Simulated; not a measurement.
# Geometry relaxation, with input and output: Sn₈S₈F (charge −1) (part 2 of 2)

Continued. System: Sn₈S₈F (defect cell, 17 atoms in the cell, total charge −1). Method: DFT PBE, scalar-relativistic, plane waves, PAW, no spin polarisation; cutoff 420 eV, 3×3×2 k-mesh, Gaussian smearing of 0.02 eV. The structure derives from a Materials Project entry. It belongs to a series of runs on one base structure; here: F interstitial, charge -1, atoms relaxed.

Geometry of the input (Å; fractional positions):
```
2.0587  5.9157  -4.1206
2.0587  5.9157  4.1206
8.2347  0.0000  0.0000
Sn 0.2536  0.0036  0.4357
Sn 0.7536  0.5036  0.4357
Sn 0.2536  0.0036  0.9357
Sn 0.7536  0.5036  0.9357
Sn 0.2464  0.4964  0.0643
Sn 0.7464  0.9964  0.0643
Sn 0.2464  0.4964  0.5643
Sn 0.7464  0.9964  0.5643
S  0.4733  0.2233  0.3258
S  0.9733  0.7233  0.3258
S  0.4733  0.2233  0.8258
S  0.9733  0.7233  0.8258
S  0.0267  0.2767  0.1742
S  0.5267  0.7767  0.1742
S  0.0267  0.2767  0.6742
S  0.5267  0.7767  0.6742
F  0.8668  0.6228  0.1317
```

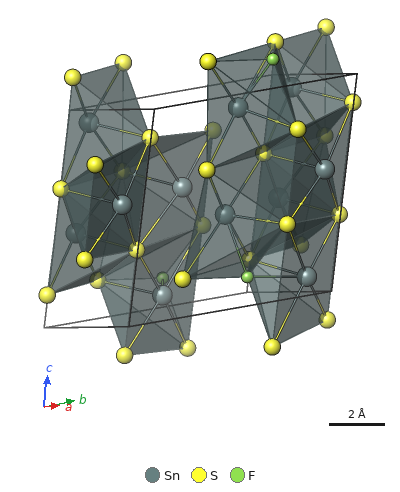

The geometry at step 3 of the log (polyhedral view of the cell of the calculation, seen at an oblique angle; polyhedra are completed across the faces of the cell).

**Log, continued**
```
relax step   6: F+E_penalty+E_count = -56216.15345806 eV  Δ(F+E_penalty+E_count) = -9.872e-4 eV  max|allowed force component| = 1.487e-2 eV/Å  Δτ_max = 0.0070 Å  (6 SCF iters, accepted)
SCF converged after 6 iterations
Free energy (F): -56216.153458 eV
Harris-Foulkes:  -56216.153458 eV  (|F-HF|=3.06e-9)
Internal energy: -56216.153458 eV  (E = F + TS)
E sigma→0 (E₀):  -56216.153458 eV
Fermi energy:    8.540982 eV
--- Per-component energies (eV) ---
  E_band       = -859.089187
  E_kinetic    = 2557.354451
  E_local      = -9739.547683  (includes V_loc(G=0)·N_el)
  E_nonlocal   = 41.609770
  E_hartree    = 5388.737529
  E_xc         = -3933.119135
  E_vxc        = -1587.767664  (∫ρ·V_xc dr)
  E_paw        = -38069.821772  (= ΣΔE_a)
  E_vpaw       = -2908.217322  (= ΣTr[D̂ρ^β])
  E_aug_tail   = 0.002066  (compensation charges beyond the density's cutoff)
  E_ewald      = -12461.368683
  E_smearing   = -0.000000  (= −TS)
  E_closure    = -0.000000  (closes the sum)
  E_deformation_potential = -13.619830  (in the stress; not in F)
  Σ components = -56216.153458   (vs F -56216.153458, Δ=0.00e0)
--- Forces (eV/Å), atoms counted from 1 ---
  atom   1  Sn    -0.00655193    -0.00288794    -0.00011531
  atom   2  Sn     0.01000675    -0.00052820     0.00104407
  atom   3  Sn     0.01040439     0.01000543     0.00029369
  atom   4  Sn    -0.00988348     0.00548207     0.00073114
  atom   5  Sn    -0.00052386     0.00785751     0.01161685
  atom   6  Sn    -0.00102253     0.00702782    -0.01141168
  atom   7  Sn    -0.00420111    -0.00345408     0.01349968
  atom   8  Sn    -0.00383791    -0.00292043    -0.01487218
  atom   9  S      0.00399592    -0.00361713     0.00008133
  atom  10  S      0.00183834     0.00344585     0.00038849
  atom  11  S      0.00167478    -0.01432196    -0.00009632
  atom  12  S     -0.00116717    -0.00868054     0.00063425
  atom  13  S     -0.00132391    -0.00724049     0.00049027
  atom  14  S     -0.00097317    -0.00569746    -0.00450803
  atom  15  S     -0.00398858     0.00679391     0.00677192
  atom  16  S     -0.00420430     0.00636099    -0.00643241
  atom  17  F      0.00976341     0.00235520     0.00186875
  max |Σ_I F_I| component: 1.94e-5 eV/Å
--- Band table (eV; the first three rows and the last of 9) ---
  k-point 0: bands = ["-15.5559", "-13.4168", "-13.4147", "-13.4060", "-13.4035", "-13.3949", "-13.3944", "-13.3914", "-13.3722", "-13.3679", "-13.3568", "-13.3567", "-13.3494", "-13.3489", "-13.3472", "-13.3449", "-13.3398", "-13.3377", "-13.3295", "-13.3282", "-13.2644", "-13.2639", "-13.2563", "-13.2519", "-13.2481", "-13.2443", "-13.2440", "-13.2354", "-13.2303", "-13.2211", "-13.2182", "-13.2099", "-13.2058", "-13.2018", "-13.1967", "-13.1963", "-13.1948", "-13.1805", "-13.1796", "-13.1715", "-13.1705", "-5.5843", "-5.0386", "-4.4322", "-4.3965", "-4.2340", "-4.1860", "-4.1059", "-4.0274", "0.2207", "0.2221", "0.4814", "0.9556", "1.0875", "1.2246", "1.5657", "2.6189", "2.7342", "2.8147", "2.9774", "3.1636", "3.1915", "3.8538", "4.4049", "4.5250", "4.8025", "4.9100", "5.0550", "5.2239", "5.6613", "5.8451", "5.9411", "6.0205", "6.1057", "6.1604", "6.2542", "6.3268", "6.4056", "6.4874", "6.9849", "7.3450", "7.3947", "7.5648", "7.8274", "9.2381", "9.3575", "9.5007", "10.0333", "10.3799", "10.6443", "10.7296", "10.9178", "11.1822", "11.3030", "11.3295", "11.4511", "11.8071", "11.9267", "12.2734", "12.3008", "12.6320"]
  k-point 1: bands = ["-15.5558", "-13.4179", "-13.4119", "-13.4058", "-13.4026", "-13.3980", "-13.3963", "-13.3914", "-13.3689", "-13.3661", "-13.3578", "-13.3561", "-13.3530", "-13.3477", "-13.3469", "-13.3444", "-13.3398", "-13.3373", "-13.3319", "-13.3261", "-13.2660", "-13.2611", "-13.2548", "-13.2516", "-13.2497", "-13.2450", "-13.2430", "-13.2365", "-13.2307", "-13.2184", "-13.2161", "-13.2116", "-13.2056", "-13.2019", "-13.1995", "-13.1959", "-13.1949", "-13.1813", "-13.1786", "-13.1733", "-13.1709", "-5.4710", "-5.0561", "-4.5917", "-4.4170", "-4.2527", "-4.1986", "-4.0749", "-4.0241", "0.1100", "0.1903", "0.7866", "1.0328", "1.1422", "1.3077", "1.6033", "2.3356", "2.5474", "2.9087", "3.0922", "3.3004", "3.5328", "4.1139", "4.2088", "4.5123", "4.6012", "5.0451", "5.1331", "5.2333", "5.4422", "5.5939", "5.6755", "5.7793", "5.8657", "5.9627", "6.1905", "6.3251", "6.5374", "6.7027", "7.0836", "7.2017", "7.3900", "7.4498", "7.5894", "9.3548", "9.6634", "9.7567", "10.2030", "10.4352", "10.5919", "10.7180", "10.8381", "11.1838", "11.2872", "11.4655", "11.5719", "11.8510", "11.9389", "12.1477", "12.3417", "12.5153"]
  k-point 2: bands = ["-15.5558", "-13.4174", "-13.4119", "-13.4064", "-13.4023", "-13.3985", "-13.3960", "-13.3913", "-13.3696", "-13.3652", "-13.3576", "-13.3562", "-13.3533", "-13.3477", "-13.3468", "-13.3449", "-13.3397", "-13.3373", "-13.3320", "-13.3261", "-13.2651", "-13.2600", "-13.2565", "-13.2513", "-13.2499", "-13.2456", "-13.2434", "-13.2356", "-13.2308", "-13.2186", "-13.2154", "-13.2113", "-13.2056", "-13.2020", "-13.1992", "-13.1969", "-13.1951", "-13.1815", "-13.1785", "-13.1732", "-13.1709", "-5.4035", "-5.1595", "-4.6366", "-4.3337", "-4.2262", "-4.1780", "-4.0911", "-4.0633", "0.2741", "0.4389", "0.6897", "0.7927", "0.9039", "1.4147", "1.5376", "2.3464", "2.6050", "2.7877", "3.0730", "3.3879", "3.8996", "4.0160", "4.1741", "4.3590", "4.7135", "4.7553", "4.8877", "5.3073", "5.3654", "5.5002", "5.6878", "5.9040", "6.0378", "6.2004", "6.2297", "6.3386", "6.6496", "6.8231", "7.1172", "7.2677", "7.3280", "7.4364", "7.5857", "9.4711", "9.5967", "9.7300", "10.0475", "10.2025", "10.3619", "10.7258", "10.8187", "11.0844", "11.3527", "11.4564", "11.6537", "11.8922", "12.0827", "12.2012", "12.3948", "12.5073"]
  k-point 8: bands = ["-15.5558", "-13.4179", "-13.4117", "-13.4067", "-13.4022", "-13.3984", "-13.3956", "-13.3915", "-13.3699", "-13.3650", "-13.3586", "-13.3554", "-13.3534", "-13.3485", "-13.3446", "-13.3442", "-13.3396", "-13.3365", "-13.3335", "-13.3252", "-13.2656", "-13.2614", "-13.2552", "-13.2520", "-13.2490", "-13.2459", "-13.2429", "-13.2357", "-13.2307", "-13.2191", "-13.2144", "-13.2107", "-13.2055", "-13.2015", "-13.2000", "-13.1971", "-13.1953", "-13.1822", "-13.1785", "-13.1743", "-13.1708", "-5.3058", "-5.1801", "-4.6137", "-4.3929", "-4.3347", "-4.1809", "-4.0841", "-4.0642", "0.1525", "0.4163", "0.6915", "0.8352", "1.1945", "1.3890", "1.6429", "2.3078", "2.5467", "2.8667", "3.0884", "3.3933", "3.8345", "4.1398", "4.2089", "4.5336", "4.6271", "4.9836", "5.2010", "5.2525", "5.3147", "5.4550", "5.5500", "5.7426", "5.8315", "5.9335", "6.0993", "6.2604", "6.5685", "6.6745", "7.2015", "7.2717", "7.3376", "7.4385", "7.5115", "9.1363", "9.5857", "9.7450", "9.9873", "10.1984", "10.4076", "10.6598", "10.9279", "11.3780", "11.4553", "11.5630", "11.6201", "11.7996", "11.8574", "12.0980", "12.2978", "12.4819"]
--- Relaxed structure (6 steps of the walk, 6 accepted, 0 SCFs on fresh bases) ---
  F+E_penalty+E_count = -56216.15345806 eV   max|allowed force component| = 1.487e-2 eV/Å
  atoms:
    - { symbol: Sn, position: [0.24754739305797235, -0.0020487999383124317, 0.43087579003060744] }
    - { symbol: Sn, position: [0.7688409762171657, 0.5189872817878627, 0.43803285367112405] }
    - { symbol: Sn, position: [0.2398306072873712, -0.009866472529092188, 0.9493210104396307] }
    - { symbol: Sn, position: [0.7688193753930247, 0.5190514016344486, 0.9200950973020475] }
    - { symbol: Sn, position: [0.2379763960187341, 0.47256115742778293, 0.07067049322443622] }
    - { symbol: Sn, position: [0.7228087354263419, 0.9875589997790726, 0.07070903567341308] }
    - { symbol: Sn, position: [0.2504618488714436, 0.508873389655128, 0.5606532151738841] }
    - { symbol: Sn, position: [0.7585526169937796, 1.0007168632723253, 0.560666842168658] }
    - { symbol: S, position: [0.46775030803280926, 0.21832469999902873, 0.3202488508290861] }
    - { symbol: S, position: [0.9927554004177388, 0.743275470501928, 0.3498623946106951] }
    - { symbol: S, position: [0.46523379221852423, 0.2156782043489114, 0.839141227344945] }
    - { symbol: S, position: [0.9898244666245216, 0.7404482161457174, 0.7867572646790822] }
    - { symbol: S, position: [0.03884606097275814, 0.22774066405506818, 0.18182637761743167] }
    - { symbol: S, position: [0.47704297777398696, 0.7893901478347364, 0.1818819285845144] }
    - { symbol: S, position: [0.023663853861636303, 0.291934861406022, 0.6719352617577748] }
    - { symbol: S, position: [0.5413753759424444, 0.774159427085999, 0.6719276679577333] }
    - { symbol: F, position: [0.8754405740897461, 0.6260052782333728, 0.12713883813493493] }
```

**Trajectory as extended XYZ (Å, eV, eV/Å), 6 frames, from step=1 to step=6**
```
17
Lattice="2.0587 5.9157 -4.1206 2.0587 5.9157 4.1206 8.2347 0.0000 0.0000" Properties=species:S:1:pos:R:3:forces:R:3 step=1 energy=-56214.54531
Sn    4.1173    1.5210   -1.0301   -0.5481  -0.1765  -0.0105
Sn    6.1760    7.4367   -1.0301   -0.1364   0.1318  -0.0030
Sn    8.2347    1.5210   -1.0301    0.5544  -0.1649  -0.0096
Sn   10.2933    7.4367   -1.0301    0.1716   0.1875  -0.0026
Sn    2.0587    4.3946    1.0301    0.0221  -0.2016   0.1810
Sn    4.1173   10.3103    1.0301    0.0195  -0.1939  -0.1670
Sn    6.1760    4.3946    1.0301   -0.0387   0.1043   0.4672
Sn    8.2347   10.3103    1.0301   -0.0367   0.1006  -0.4629
S     4.1173    4.1209   -1.0301   -0.0910  -0.0206   0.0053
S     6.1760   10.0366   -1.0301    2.1117   0.9415  -0.0212
S     8.2347    4.1209   -1.0301    0.1162   0.0014   0.0038
S    10.2933   10.0366   -1.0301   -1.8169   0.7584  -0.0162
S     2.0587    1.7948    1.0301   -0.0523  -0.8533  -2.1781
S     4.1173    7.7104    1.0301   -0.0580  -0.9769   2.4256
S     6.1760    1.7948    1.0301    0.0224   0.0591   0.0957
S     8.2347    7.7104    1.0301    0.0226   0.0589  -0.0833
F     4.1514    8.8118   -1.0053   -0.2624   0.2441  -0.2243
17
Lattice="2.0587 5.9157 -4.1206 2.0587 5.9157 4.1206 8.2347 0.0000 0.0000" Properties=species:S:1:pos:R:3:forces:R:3 step=2 energy=-56215.81348
Sn    4.0679    1.4976   -1.0311   -0.1172  -0.0608  -0.0016
Sn    6.1603    7.4707   -1.0305    0.1010   0.1593  -0.0033
Sn    8.2845    1.4998   -1.0309    0.1090  -0.0871  -0.0005
Sn   10.3115    7.4741   -1.0305   -0.0891   0.3055  -0.0035
Sn    2.0614    4.3560    1.0502   -0.0162  -0.2614  -0.0401
Sn    4.1198   10.2725    1.0119   -0.0178  -0.2605   0.0468
Sn    6.1721    4.4115    1.0699    0.0174   0.0645   0.1235
Sn    8.2310   10.3267    0.9907    0.0178   0.0614  -0.1255
S     4.1063    4.1101   -1.0295   -0.1969  -0.0070   0.0017
S     6.3529   10.1029   -1.0319    0.6736   0.3726  -0.0033
S     8.2485    4.1132   -1.0296    0.2131   0.0513   0.0010
S    10.1255   10.0993   -1.0316   -0.5572   0.1881  -0.0015
S     2.0536    1.7333    0.8506   -0.0170  -0.3215  -0.6835
S     4.1119    7.6485    1.2145   -0.0187  -0.3806   0.8074
S     6.1786    1.8065    1.0399    0.0156   0.0041   0.2109
S     8.2374    7.7220    1.0217    0.0153   0.0070  -0.2035
F     4.1442    8.8178   -1.0091   -0.1323   0.1654  -0.1249
17
Lattice="2.0587 5.9157 -4.1206 2.0587 5.9157 4.1206 8.2347 0.0000 0.0000" Properties=species:S:1:pos:R:3:forces:R:3 step=3 energy=-56216.12239
Sn    4.0817    1.4518   -1.0287   -0.0095   0.0775   0.0010
Sn    6.2080    7.6001   -1.0319    0.1782  -0.0452   0.0018
Sn    8.2650    1.4583   -1.0282   -0.0576  -0.1654   0.0017
Sn   10.2608    7.6216   -1.0317   -0.1513  -0.1592   0.0020
Sn    2.0513    4.2033    1.0022    0.0520   0.0415  -0.1509
Sn    4.1091   10.1168    1.0581    0.0516   0.0377   0.1557
Sn    6.1844    4.4651    1.0729   -0.0607   0.0638  -0.0877
Sn    8.2433   10.3799    0.9871   -0.0609   0.0571   0.0775
S     4.0570    4.0731   -1.0292   -0.0319  -0.0599   0.0029
S     6.4545   10.2506   -1.0326   -0.1166  -0.0441   0.0103
S     8.3017    4.0913   -1.0294    0.0588   0.0179   0.0016
S    10.0386   10.2247   -1.0319    0.1246   0.0263   0.0087
S     2.0471    1.5807    0.7456    0.0267   0.0272   0.1718
S     4.1053    7.4929    1.3293    0.0281   0.0319  -0.1949
S     6.1838    1.8518    1.1073   -0.0216   0.0017   0.0383
S     8.2424    7.7675    0.9570   -0.0207   0.0040  -0.0338
F     4.1334    8.8329   -1.0211    0.0104   0.0875  -0.0065
17
Lattice="2.0587 5.9157 -4.1206 2.0587 5.9157 4.1206 8.2347 0.0000 0.0000" Properties=species:S:1:pos:R:3:forces:R:3 step=4 energy=-56216.14535
Sn    4.0699    1.4506   -1.0310   -0.0029  -0.0117   0.0084
Sn    6.2305    7.6166   -1.0303    0.0972  -0.0595  -0.0034
Sn    8.2752    1.3958   -1.0306    0.0102  -0.0405   0.0075
Sn   10.2396    7.6203   -1.0303   -0.0933  -0.0019  -0.0033
Sn    2.0700    4.1947    0.9787   -0.0679   0.0215  -0.0368
Sn    4.1277   10.1082    1.0810   -0.0674   0.0300   0.0369
Sn    6.1685    4.4967    1.0620    0.0660  -0.0119   0.0228
Sn    8.2274   10.4103    1.0006    0.0660  -0.0020  -0.0269
S     4.0587    4.0611   -1.0290   -0.0248  -0.0110   0.0036
S     6.4368   10.2655   -1.0296    0.0115   0.0035   0.0017
S     8.3162    4.0429   -1.0293    0.0122   0.0236   0.0039
S    10.0392   10.2365   -1.0294    0.0150  -0.0222   0.0022
S     2.0528    1.5673    0.7742   -0.0050   0.0186  -0.0108
S     4.1110    7.4796    1.2925   -0.0052   0.0105   0.0239
S     6.1761    1.8789    1.1040    0.0060  -0.0165   0.0082
S     8.2349    7.7941    0.9625    0.0061  -0.0197  -0.0136
F     4.1328    8.8436   -1.0214   -0.0234   0.0887  -0.0243
17
Lattice="2.0587 5.9157 -4.1206 2.0587 5.9157 4.1206 8.2347 0.0000 0.0000" Properties=species:S:1:pos:R:3:forces:R:3 step=5 energy=-56216.15247
Sn    4.0596    1.4511   -1.0287   -0.0359   0.0047   0.0005
Sn    6.2570    7.6219   -1.0299    0.0063  -0.0207   0.0007
Sn    8.2861    1.3629   -1.0293    0.0387   0.0256   0.0009
Sn   10.2280    7.6248   -1.0294   -0.0028  -0.0223   0.0003
Sn    2.0454    4.2003    0.9693    0.0002   0.0215  -0.0024
Sn    4.1042   10.1156    1.0888   -0.0004   0.0201   0.0030
Sn    6.1794    4.4895    1.0630   -0.0055  -0.0026   0.0061
Sn    8.2379   10.4039    0.9999   -0.0050  -0.0002  -0.0081
S     4.0472    4.0579   -1.0275    0.0154  -0.0036  -0.0009
S     6.4546   10.2714   -1.0281   -0.0049  -0.0038   0.0004
S     8.3128    4.0349   -1.0282   -0.0029  -0.0381  -0.0007
S    10.0382   10.2414   -1.0276    0.0159  -0.0173   0.0005
S     2.0474    1.5776    0.7791   -0.0044  -0.0226  -0.0223
S     4.1063    7.4928    1.2861   -0.0044  -0.0232   0.0233
S     6.1840    1.8625    1.1058   -0.0073   0.0246  -0.0026
S     8.2424    7.7772    0.9581   -0.0075   0.0240   0.0048
F     4.1368    8.8765   -1.0269    0.0046   0.0340  -0.0036
17
Lattice="2.0587 5.9157 -4.1206 2.0587 5.9157 4.1206 8.2347 0.0000 0.0000" Properties=species:S:1:pos:R:3:forces:R:3 step=6 energy=-56216.15346
Sn    4.0535    1.4523   -1.0285   -0.0066  -0.0029  -0.0001
Sn    6.2583    7.6184   -1.0295    0.0100  -0.0005   0.0010
Sn    8.2908    1.3604   -1.0289    0.0104   0.0100   0.0003
Sn   10.2280    7.6186   -1.0292   -0.0099   0.0055   0.0007
Sn    2.0447    4.2033    0.9666   -0.0005   0.0079   0.0116
Sn    4.1033   10.1180    1.0909   -0.0010   0.0070  -0.0114
Sn    6.1800    4.4920    1.0648   -0.0042  -0.0035   0.0135
Sn    8.2387   10.4073    0.9979   -0.0038  -0.0029  -0.0149
S     4.0495    4.0586   -1.0278    0.0040  -0.0036   0.0001
S     6.4549   10.2698   -1.0280    0.0018   0.0034   0.0004
S     8.3118    4.0281   -1.0283    0.0017  -0.0143  -0.0001
S    10.0407   10.2357   -1.0276   -0.0012  -0.0087   0.0006
S     2.0461    1.5770    0.7784   -0.0013  -0.0072   0.0005
S     4.1049    7.4918    1.2871   -0.0010  -0.0057  -0.0045
S     6.1829    1.8670    1.1054   -0.0040   0.0068   0.0068
S     8.2413    7.7823    0.9592   -0.0042   0.0064  -0.0064
F     4.1379    8.8821   -1.0278    0.0098   0.0024   0.0019
```

**Key numbers**

```json
{"quantity": "outcome", "value": "converged"}
{"quantity": "electrons treated", "value": "168"}
{"quantity": "free energy", "value": "−56216.1535 eV"}
{"quantity": "Fermi energy", "value": "8.541 eV"}
{"quantity": "gap on the k-point mesh", "value": "1.16 eV"}
{"quantity": "final volume", "value": "401.46 Å³"}
{"quantity": "largest force (length of the vector) at the end", "value": "0.016 eV/Å"}
{"quantity": "hardware", "value": "4 threads of Intel Xeon @ 2.50GHz (Skylake/Cascade Lake), 192 GiB of memory available, shared host"}
{"quantity": "wall time", "value": "92 s (CPU time 5.8 min)"}
{"quantity": "peak memory", "value": "1.3 GiB"}
```
